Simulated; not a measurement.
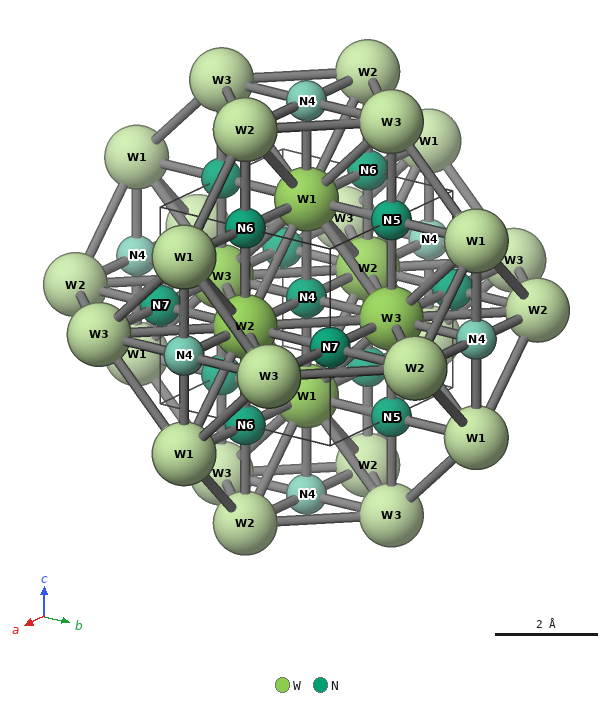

Fig. 1: The structure as given in the input (ball-and-stick view of the cell of the calculation, seen at an oblique angle; neighbours outside the cell are drawn fainter; atoms are numbered from 1 in the order of the input). An atom can appear more than once, as a periodic image. Near neighbours in the periodic cell (some may lie outside the picture): W has 6 N at 2.06 Å and 8 W at 2.91 Å; N has 6 W at 2.06 Å; N has 4 W at 2.06 Å.

# Two runs on W3N4

System: W3N4 (Pm-3m, 7 atoms in the cell).
Method of run 1: DFT PBEsol, scalar-relativistic, plane waves, PAW, no spin polarisation.

The structure derives from an entry of the Crystallography Open Database. Text and figures count atoms from 1; the logs count them from 0 in places.

**The input, run 1**
```yaml
crystal:
  lattice:
    - [4.122, 0.0, 0.0]
    - [0.0, 4.122, 0.0]
    - [0.0, 0.0, 4.122]
  atoms:
    - { symbol: W, position: [0.5, 0.5, 0.0] }
    - { symbol: W, position: [0.0, 0.5, 0.5] }
    - { symbol: W, position: [0.5, 0.0, 0.5] }
    - { symbol: "N", position: [0.5, 0.5, 0.5] }
    - { symbol: "N", position: [0.5, 0.0, 0.0] }
    - { symbol: "N", position: [0.0, 0.5, 0.0] }
    - { symbol: "N", position: [0.0, 0.0, 0.5] }
basis:
  ecutwfc: 420
kpoints:
  mp_grid: { grid: [4, 4, 4] }
hamiltonian:
  xc: pbesol
scf:
  occupations: { method: gaussian, width: 0.1 }
output:
  forces: true
  stress: true
  eigenvalues: true
```

Launched with:
```bash
dft run input.yaml --threads 2 --pin off --max-ram 5120MiB --backend cpu --events-out ev --progress --plain --runs-dir out
```

Hardware: 2 threads of AMD EPYC (Zen 5), 64 GiB of memory available, shared host.

**Output, shortened to warnings, some set-up lines, iterations and results (run 1)**
```
Basis set: ecut = 420 eV, 1357 PW (Γ), exchange–correlation on 60×60×60 points (8 copies of the dense FFT grid, shifted against one another)
Symmetry: 48 space group operations
k-points: 10 of 64
Initial density: superposition of atomic densities (neutral atoms: chi_scale 0, normalization atom), corrected by the library's trained network
[...]
SCF iter   1: F=—  HF=-32284.718750 eV  |F-HF|=—  |Δ(HF+E_count)|=         —  Δρ=2.34e-2  dr2=3.77e-1  ethr=1.77e-3  ⟨swp⟩=6.9  Hψ=1607  notcnv=0
SCF iter   2: F=—  HF=-32284.652032 eV  |F-HF|=—  |Δ(HF+E_count)|=   6.67e-2  Δρ=8.16e-3  dr2=2.06e-2  ethr=6.08e-4  ⟨swp⟩=2.0  Hψ=635  notcnv=0  defer=6
SCF iter   3: F=—  HF=-32284.645047 eV  |F-HF|=—  |Δ(HF+E_count)|=   6.98e-3  Δρ=2.03e-3  dr2=3.38e-3  ethr=3.33e-5  ⟨swp⟩=2.0  Hψ=552  notcnv=0  defer=6
SCF iter   4: F=—  HF=-32284.644549 eV  |F-HF|=—  |Δ(HF+E_count)|=   4.98e-4  Δρ=4.88e-4  dr2=1.98e-4  ethr=5.44e-6  ⟨swp⟩=2.2  Hψ=490  notcnv=0  defer=6
SCF iter   5: F=—  HF=-32284.644512 eV  |F-HF|=—  |Δ(HF+E_count)|=   3.76e-5  Δρ=7.27e-5  dr2=3.03e-6  ethr=3.20e-7  ⟨swp⟩=2.0  Hψ=559  notcnv=0  defer=6
SCF iter   6: F=—  HF=-32284.644732 eV  |F-HF|=—  |Δ(HF+E_count)|=   2.20e-4  Δρ=1.24e-5  dr2=4.24e-8  ethr=1.61e-10  ⟨swp⟩=8.8  Hψ=2156  notcnv=0
SCF iter   7: F=-32284.644732 eV  HF=-32284.644732 eV  |F-HF|=1.10e-9  |Δ(HF+E_count)|=   2.55e-9  Δρ=1.99e-6  dr2=2.10e-9  ethr=6.84e-11  ⟨swp⟩=2.7  Hψ=1346  notcnv=0
SCF 1 converged in 7 iterations: F = -32284.644732 eV  dr2 = 2.10e-9
SCF converged after 7 iterations
Free energy (F): -32284.644732 eV
Harris-Foulkes:  -32284.644732 eV  (|F-HF|=1.10e-9)
Internal energy: -32284.615746 eV  (E = F + TS)
E sigma→0 (E₀):  -32284.630239 eV
Entropy (-TS):   -0.028986 eV (-4.141 meV/atom)
Fermi energy:    20.549072 eV
--- Per-component energies (eV) ---
  E_band       = -217.490791
  E_kinetic    = 1896.293104
  E_local      = -2828.791944  (includes V_loc(G=0)·N_el)
  E_nonlocal   = 191.331934
  E_hartree    = 1005.128005
  E_xc         = -1039.105644
  E_vxc        = -1026.919822  (∫ρ·V_xc dr)
  E_paw        = -25799.385003  (= ΣΔE_a)
  E_vpaw       = -459.658357  (= ΣTr[D̂ρ^β])
  E_aug_tail   = 0.000245  (compensation charges beyond the density's cutoff)
  E_ewald      = -5710.864215
  E_core_change = 0.777772  (= ΣΔE_core)
  E_smearing   = -0.028986  (= −TS)
  E_closure    = 0.000000  (closes the sum)
  Σ components = -32284.644732   (vs F -32284.644732, Δ=0.00e0)
--- Forces (eV/Å), atoms counted from 1 ---
  atom   1  W      0.00000000     0.00000000    -0.00000000
  atom   2  W      0.00000000     0.00000000    -0.00000000
  atom   3  W      0.00000000    -0.00000000    -0.00000000
  atom   4  N      0.00000000    -0.00000000     0.00000000
  atom   5  N     -0.00000000    -0.00000000     0.00000000
  atom   6  N      0.00000000     0.00000000     0.00000000
  atom   7  N      0.00000000    -0.00000000     0.00000000
  max |Σ_I F_I| component: 7.53e-29 eV/Å
--- Stress (GPa, compression-positive) ---
       18.435802       0.000000       0.000000
        0.000000      18.435802       0.000000
        0.000000       0.000000      18.435802
  P = ⅓ Tr σ = 18.4358 GPa (184.358 kbar)
```

For run 2 the input was changed thus:
```diff
-  mp_grid: { grid: [4, 4, 4] }
+  mp_grid: { grid: [10, 10, 10] }
+  populations: true
+  write_density: true
+  write_potential: true
+  elf: true
+  volumetric_format: npy
```

Predict how the results change.

The free energy of run 2 is 60.1 meV per atom lower, which measures how much it depends on this numerical setting. The pressure goes from 18.44 to 16.89 GPa. The SCF takes 6 iterations against 7. The irreducible k-points go from 10 to 56.

**Output, shortened to warnings, some set-up lines, iterations and results (run 2)**
```
Basis set: ecut = 420 eV, 1357 PW (Γ), exchange–correlation on 60×60×60 points (8 copies of the dense FFT grid, shifted against one another)
Symmetry: 48 space group operations
k-points: 56 of 1000
Initial density: superposition of atomic densities (neutral atoms: chi_scale 0, normalization atom), corrected by the library's trained network
[...]
SCF iter   1: F=—  HF=-32285.118692 eV  |F-HF|=—  |Δ(HF+E_count)|=         —  Δρ=1.88e-2  dr2=2.42e-1  ethr=1.77e-3  ⟨swp⟩=7.0  Hψ=9080  notcnv=0
SCF iter   2: F=—  HF=-32285.127978 eV  |F-HF|=—  |Δ(HF+E_count)|=   9.29e-3  Δρ=2.03e-2  dr2=3.04e-1  ethr=3.90e-4  ⟨swp⟩=2.4  Hψ=3986  notcnv=0  defer=54
SCF iter   3: F=—  HF=-32285.065911 eV  |F-HF|=—  |Δ(HF+E_count)|=   6.21e-2  Δρ=2.29e-3  dr2=5.01e-3  ethr=3.90e-4  ⟨swp⟩=2.0  Hψ=3404  notcnv=0  defer=54
SCF iter   4: F=—  HF=-32285.064899 eV  |F-HF|=—  |Δ(HF+E_count)|=   1.01e-3  Δρ=3.01e-4  dr2=6.82e-5  ethr=8.07e-6  ⟨swp⟩=2.0  Hψ=3139  notcnv=0  defer=49
SCF iter   5: F=—  HF=-32285.065134 eV  |F-HF|=—  |Δ(HF+E_count)|=   2.35e-4  Δρ=3.09e-5  dr2=3.43e-7  ethr=1.10e-7  ⟨swp⟩=2.1  Hψ=3280  notcnv=0  defer=46
SCF iter   6: F=-32285.065134 eV  HF=-32285.065134 eV  |F-HF|=3.13e-9  |Δ(HF+E_count)|=   2.02e-7  Δρ=5.54e-6  dr2=1.00e-8  ethr=1.61e-10  ⟨swp⟩=16.1  Hψ=18042  notcnv=0
SCF 1 converged in 6 iterations: F = -32285.065134 eV  dr2 = 1.00e-8
SCF converged after 6 iterations
Free energy (F): -32285.065134 eV
Harris-Foulkes:  -32285.065134 eV  (|F-HF|=3.13e-9)
Internal energy: -32285.052418 eV  (E = F + TS)
E sigma→0 (E₀):  -32285.058776 eV
Entropy (-TS):   -0.012716 eV (-1.817 meV/atom)
Fermi energy:    20.258748 eV
--- Per-component energies (eV) ---
  E_band       = -220.000081
  E_kinetic    = 1894.583176
  E_local      = -2825.438788  (includes V_loc(G=0)·N_el)
  E_nonlocal   = 190.990972
  E_hartree    = 1002.919546
  E_xc         = -1039.028741
  E_vxc        = -1026.834266  (∫ρ·V_xc dr)
  E_paw        = -25798.992387  (= ΣΔE_a)
  E_vpaw       = -459.136033  (= ΣTr[D̂ρ^β])
  E_aug_tail   = 0.000247  (compensation charges beyond the density's cutoff)
  E_ewald      = -5710.864215
  E_core_change = 0.777772  (= ΣΔE_core)
  E_smearing   = -0.012716  (= −TS)
  E_closure    = 0.000000  (closes the sum)
  Σ components = -32285.065134   (vs F -32285.065134, Δ=0.00e0)
--- Forces (eV/Å), atoms counted from 1 ---
  atom   1  W      0.00000000    -0.00000000    -0.00000000
  atom   2  W      0.00000000     0.00000000     0.00000000
  atom   3  W      0.00000000    -0.00000000    -0.00000000
  atom   4  N     -0.00000000    -0.00000000    -0.00000000
  atom   5  N      0.00000000    -0.00000000     0.00000000
  atom   6  N      0.00000000    -0.00000000    -0.00000000
  atom   7  N      0.00000000     0.00000000     0.00000000
  max |Σ_I F_I| component: 6.78e-29 eV/Å
--- Stress (GPa, compression-positive) ---
       16.893530       0.000000       0.000000
        0.000000      16.893530       0.000000
        0.000000       0.000000      16.893530
  P = ⅓ Tr σ = 16.8935 GPa (168.935 kbar)
--- Löwdin populations: 7 sites ---
  site symbol       q [e]
     0      W     13.0361
     1      W     13.0361
     2      W     13.0361
     3      N      5.6290
     4      N      5.6610
     5      N      5.6610
     6      N      5.6610
  spilling = 0.004512 (of n_electrons = 62.000000)
```

**The two runs side by side**

| quantity | run 1 | run 2 |
| --- | --- | --- |
| outcome | converged | converged |
| free energy per atom (eV) | −4612.0921 | −4612.1522 |
| energy per atom, smearing taken to zero (eV) | −4612.0900 | −4612.1513 |
| gap on the mesh (eV) | 0.00 | 0.00 |
| pressure (GPa) | 18.44 | 16.89 |
| largest force (eV/Å) | 0.000 | 0.000 |
| SCF iterations | 7 | 6 |
| irreducible k-points | 10 | 56 |
| plane waves at Γ | 1357 | 1357 |
| wall time (shared host) | 0.6 s | 2.3 s |

For both runs: Spin–orbit coupling is left out, which matters for W. For run 1: The cell is under a pressure of 18.4 GPa at this level, so it is not at its volume of zero pressure. For run 2: The cell is under a pressure of 16.9 GPa at this level, so it is not at its volume of zero pressure.
